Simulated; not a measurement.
# Single-point calculation, with input and output: Al$_{4}$Ga$_{4}$P$_{7}$

The run: single-point calculation of Al$_{4}$Ga$_{4}$P$_{7}$ (defect cell, 15 atoms in the cell). Method and program: DFT, PBE, plane waves, PAW, no spin polarisation.

The structure derives from a Materials Project entry. The run did not end well. Figures and captions count atoms from 1; the log counts them from 0 in places.

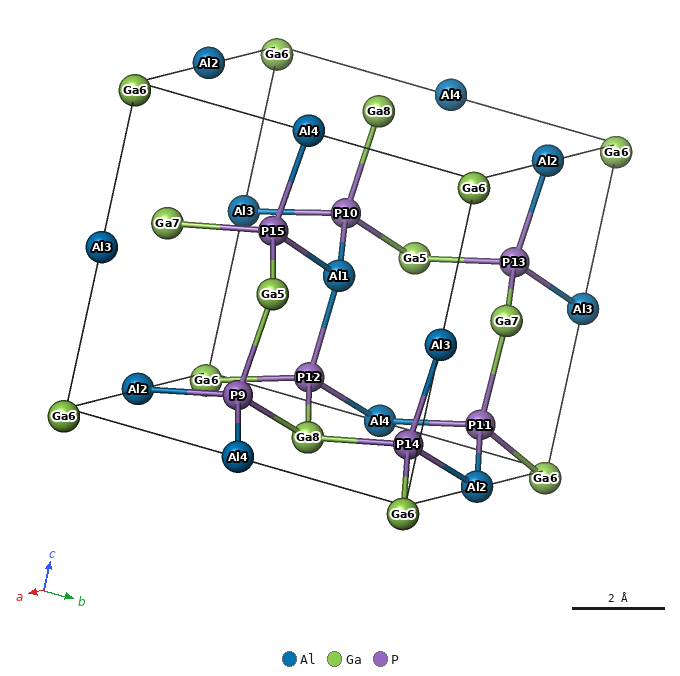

Figure 1. The input geometry (ball-and-stick view of the cell of the calculation, seen slightly off an axis; atoms are numbered from 1 in the order of the input). Near neighbours in the crystal (not all of them lie inside the picture): Al has 3 P at 2.37 to 2.38 Å; Al has 4 P at 2.37 to 2.39 Å; Ga has 4 P at 2.38 to 2.40 Å; Ga has 3 P at 2.44 to 2.45 Å; P has 2 Al at 2.37 to 2.39 Å and 2 Ga at 2.38 to 2.45 Å.

### Input
```yaml
crystal:
  lattice:
    - [3.8960751457, 3.8960751457, 5.5019999399]
    - [3.8960751457, -3.8960751457, -5.5019999399]
    - [-3.8960751457, 3.8960751457, -5.5019999399]
  atoms:
    - { symbol: Al, position: [0.4915345434, 0.4877405544, 0.4962060109] }
    - { symbol: Al, position: [0.4962130123, -0.0003675552, 0.0034194326] }
    - { symbol: Al, position: [0.0084654566, 0.0046714675, 0.4962060109] }
    - { symbol: Al, position: [0.0037869877, 0.5072064203, 0.0034194326] }
    - { symbol: Ga, position: [-0.0031560406, 0.5030756042, 0.4999195635] }
    - { symbol: Ga, position: [-0.0209799786, -0.0092666096, -0.0302465881] }
    - { symbol: Ga, position: [0.5209799786, -0.0092666096, 0.511713369] }
    - { symbol: Ga, position: [0.5031560406, 0.5030756042, 0.0062316448] }
    - { symbol: P, position: [0.75, 0.37514657, 0.12514657] }
    - { symbol: P, position: [0.25, 0.3788609702, 0.6288609702] }
    - { symbol: P, position: [0.25, 0.8798677359, 0.1298677359] }
    - { symbol: P, position: [0.2463277743, 0.3748697326, 0.1238751039] }
    - { symbol: P, position: [0.2536722257, 0.8775473296, 0.6285419583] }
    - { symbol: P, position: [0.7490053713, 0.8775473296, 0.1238751039] }
    - { symbol: P, position: [0.7509946287, 0.3748697326, 0.6285419583] }
basis:
  ecutwfc: 420
kpoints:
  mp_grid: { grid: [4, 4, 4] }
hamiltonian:
  xc: pbe
scf:
  occupations: { method: gaussian, width: 0.05 }
  max_iter: 5
output:
  forces: true
  eigenvalues: true
  stress: true
```

Launched with:
```bash
dft run input.yaml --threads 4 --pin off --max-ram 9216MiB --backend cpu --events-out ev --progress --plain --runs-dir out
```

### Output
```
Engine: dft, aarch64-unknown-linux-gnu
Pseudopotentials: kind: paw
Pseudopotential: Al, paw, valence charge 3, recommended cutoff 420 eV (normal), Al.paw
Pseudopotential: Ga, paw, valence charge 13, recommended cutoff 420 eV (normal), Ga.paw
Pseudopotential: P, paw, valence charge 5, recommended cutoff 420 eV (normal), P.paw
Functional definition: PBE
  parameter kappa = 0.804
  parameter beta = 0.06672455060314922
  exchange = pbe_x(kappa = kappa, mu = beta*pi^2/3)
  correlation = pbe_c(beta = beta)
Crystal: 15 atoms, lattice volume = 334.068 Å³
Basis set: ecut = 420 eV, 6463 PW (Γ), exchange–correlation on 108×108×108 points (8 copies of the dense FFT grid, shifted against one another)
Bands: 65, of which v1, the nominal top of the filled ones, is band 50 counted from 1 (49 counted from 0)
Symmetry: 4 space group operations
Space group: Imm2 (ITA 44), of the structure as read, at distance tolerance 6.9e-5 Å
k-points: 18 of 64 (time reversal used)
Non-local potential: Al, projectors of the file, l = 0: 2, l = 1: 2, l = 2: 1
Non-local potential: Ga, projectors of the file, l = 0: 2, l = 1: 2, l = 2: 3, l = 3: 1
Non-local potential: P, projectors of the file, l = 0: 2, l = 1: 2, l = 2: 2
PAW form: soft (Blöchl's): semilocal exchange-correlation on the pseudo side does not see the compensation charge
PAW one-centre angular grid: Al, 110 points (default); XC on 64 Gauss nodes
PAW one-centre angular grid: Ga, 590 points (default); XC on 64 Gauss nodes
PAW one-centre angular grid: P, 110 points (default); XC on 64 Gauss nodes
Initial density: superposition of atomic densities (neutral atoms: chi_scale 0, normalization atom), corrected by the library's trained network
Initial wavefunctions: pseudopotential atomic-orbital guess
Functional: x = pbe(κ = 0.804, μ = 0.2195149727645171), c = pbe(β = 0.06672455060314922)
SCF iter   1: F=—  HF=-22577.030831 eV  |F-HF|=—  |Δ(HF+E_count)|=         —  Δρ=2.12e-3  dr2=2.69e-2  ethr=1.77e-3  ⟨swp⟩=9.2  Hψ=5855  notcnv=0  defer=31
preconditioner: auto → Kerker (q_TF=auto, 2.228 Å⁻¹)  [metal: Δε(μ)=0.038 eV  Ē_g=12.004 eV  σ=0.050 eV  W_gap=0.40  n_scr=58 (ndim 8)  ℏωp=20.2 eV  f_vac=0.000  D(μ)=3.67/eV (n_scr^D=14)]
SCF iter   2: F=—  HF=-22577.022334 eV  |F-HF|=—  |Δ(HF+E_count)|=   8.50e-3  Δρ=1.30e-3  dr2=9.03e-3  ethr=2.72e-5  ⟨swp⟩=2.1  Hψ=2301  notcnv=0  defer=99
SCF iter   3: F=—  HF=-22577.022596 eV  |F-HF|=—  |Δ(HF+E_count)|=   2.63e-4  Δρ=7.33e-4  dr2=2.38e-3  ethr=9.12e-6  ⟨swp⟩=11.7  Hψ=8164  notcnv=0
SCF iter   4: F=—  HF=-22577.021686 eV  |F-HF|=—  |Δ(HF+E_count)|=   9.11e-4  Δρ=2.86e-4  dr2=7.55e-4  ethr=2.41e-6  ⟨swp⟩=5.9  Hψ=6031  notcnv=0
SCF iter   5: F=—  HF=-22577.021788 eV  |F-HF|=—  |Δ(HF+E_count)|=   1.03e-4  Δρ=1.25e-4  dr2=2.17e-4  ethr=7.63e-7  ⟨swp⟩=5.7  Hψ=4953  notcnv=0
```

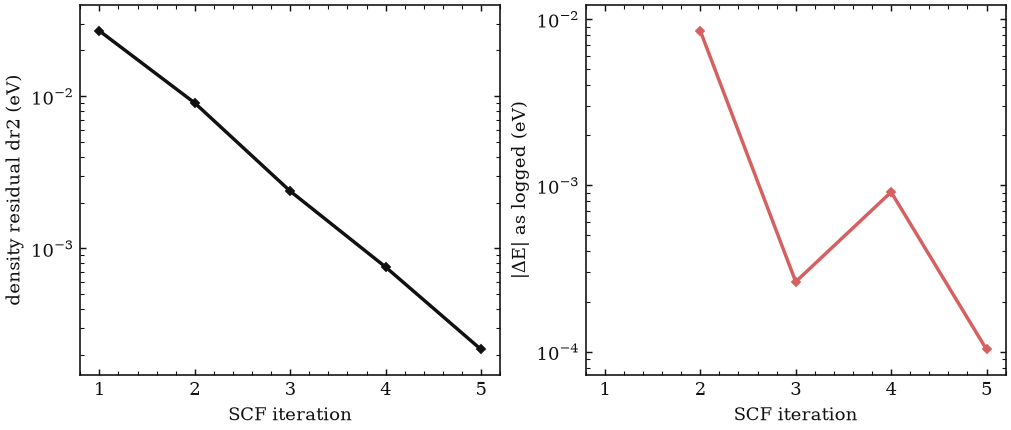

Figure 2. Convergence of the self-consistent field: density residual dr2 and size of the energy change against the SCF iteration. The residual is still falling at the last step (down to 2 × 10⁻⁴), so the run was stopped before it got there.

```
Error: did not converge after 5 iterations: dr2 = 2.17e-4 (threshold 1.00e-7), under the density mixer `msr1`, which `scf.mixing.algorithm: auto` chose by the deck's other keys (type `scf.mixing.algorithm: msr1` to keep it); raise `scf.max_iter`, which need not help a stalled SCF, or adjust the mixing (`scf.mixing`) or, under a smearing, its width (`scf.occupations.width`, in either direction: another width is another result); this SCF holds its density and magnetisation to the symmetry operations that it keeps, and cannot end on a state that breaks one of them: if the state sought breaks one, re-run with `crystal.symmetry.detect: false`, without `crystal.symmetry.time_reversal: true`, on a non-collinear deck whose state breaks time reversal, with `crystal.symmetry.time_reversal: false` beside it (there exact exchange or a DFT+U term alone can polarise the run; a magnetic state wants starting moments), where the deck allows it (that run may end on another state, and need not converge either); this run sums exchange and correlation on more points than the dense box has (`basis.xc_grid`), where a deck that converges on the dense box may not converge: try another level (where the key is left out runs that use forces, runs that use the stress, dielectric runs by a finite field, finite-displacement phonons, runs of phonons.displacement_patterns under a GGA or a meta-GGA, phonons by method: dfpt, dielectric runs by the response, runs on support functions, runs on PAW files under a meta-GGA or a hybrid on one, runs at kind: all_electron or under a hybrid on a GGA, runs under a text's formulas of a gradient, and runs on PAW files that evaluate rPW86 or Becke's exchange or LYP's correlation can take a finer level, which can go by the root key accuracy; a number is taken as typed), or, where it is served, `1`, the dense box, on which forces and the stress change with where the atoms sit on the grid; a lower level also moves a field's Born charges, by the response (dielectric, § Limitations, in the input reference) or by a finite field; under a meta-GGA, try another mixer (`scf.mixing.algorithm: anderson` or `broyden`); mind that the stability of the state on which such a run converges can go unchecked at the default of `scf.lower_state_search`; see `basis.xc_grid`, Limitations — the other mixer that `auto` picks from is left to try (`scf.mixing.algorithm: broyden`); it can need more iterations, either can converge an SCF that the other leaves open, and the two can end on different states; the input reference at `scf.mixing.algorithm` says more, and from which start to try it
```

### Outcome

| quantity | value |
| --- | --- |
| outcome | not converged |
| hardware | 4 threads of Arm Neoverse V1, 24 GiB of memory available, shared host |
| wall time | 12 s (CPU time 48 s) |
| peak memory | 0.9 GiB |

### Diagnosis

The input was spoiled on purpose: too few SCF iterations. The cap is below what the field needs. The run did not converge: “did not converge after 5 iterations: dr2 = 2.17e-4 (threshold 1.00e-7), under the density mixer `msr1`, which `scf.mixing.algorithm: auto` chose by the deck's other keys (type `scf.mixing.algorithm: msr1` to keep it) …” Its last values are not results.
